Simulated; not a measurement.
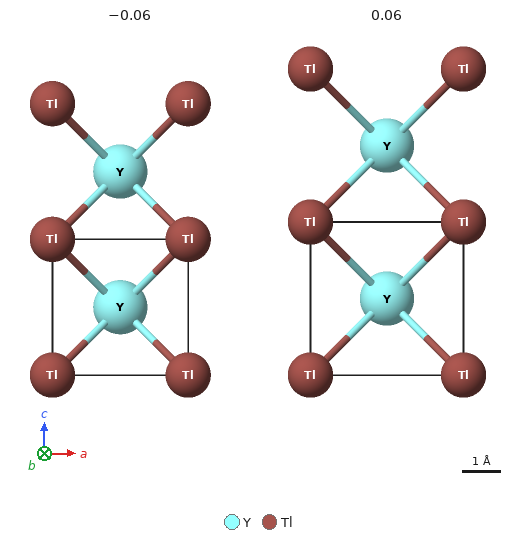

Crystalline YTl (set up in Pm-3m), under equal strain along all axes (cell held, atoms fixed by symmetry), with energies (extrapolated to zero smearing) counted from the relaxed crystal, which is the row at zero. The picture shows the first and the last member. A ball-and-stick model of the cell of the calculation, repeated 1 × 1 × 2 with one cell outlined, seen along the b axis.

Computed with an electronic-structure code: DFT PBE, scalar-relativistic, plane waves, PAW. Settings: plane-wave cutoff 420 eV; k-point mesh 12 × 12 × 12; occupations gaussian; smearing width 0.1 eV; no spin polarisation.

| strain | energy (meV/atom) | a (Å) |
| --- | --- | --- |
| −0.06 | 188.81 | 3.574 |
| −0.04 | 76.99 | 3.650 |
| −0.02 | 17.97 | 3.727 |
| 0.0 | 0.00 | 3.803 |
| 0.02 | 15.98 | 3.879 |
| 0.04 | ? | ? |
| 0.06 | 123.73 | 4.031 |

One row is withheld. What does the calculation give there?

Answer. A parabola through three neighbouring rows (0.0, 0.02, 0.06) gives, with Lagrange weights, (−0.3333)(0.00) + (1.0000)(15.98) + (0.3333)(123.73) = 57.22 meV/atom. The calculation gives 58.94 meV/atom (a = 3.955 Å). The estimate is 1.72 meV/atom too low. From the first member to the last: Y–Y 3.574 → 4.031 Å, Tl–Y 3.096 → 3.491 Å.

The whole series:

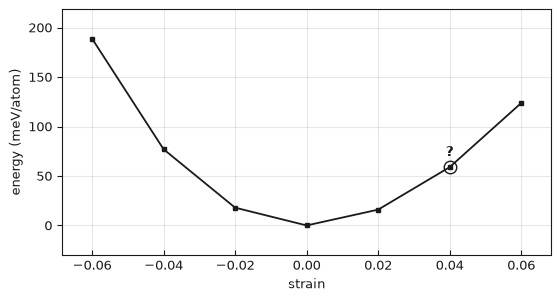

Cost: 7 of the runs behind this (PBE single point; inputs of 2 atoms) took 2.6 to 4.1 s of wall time each (median 3.5 s), on one thread (processor not recorded). The program was a development build.
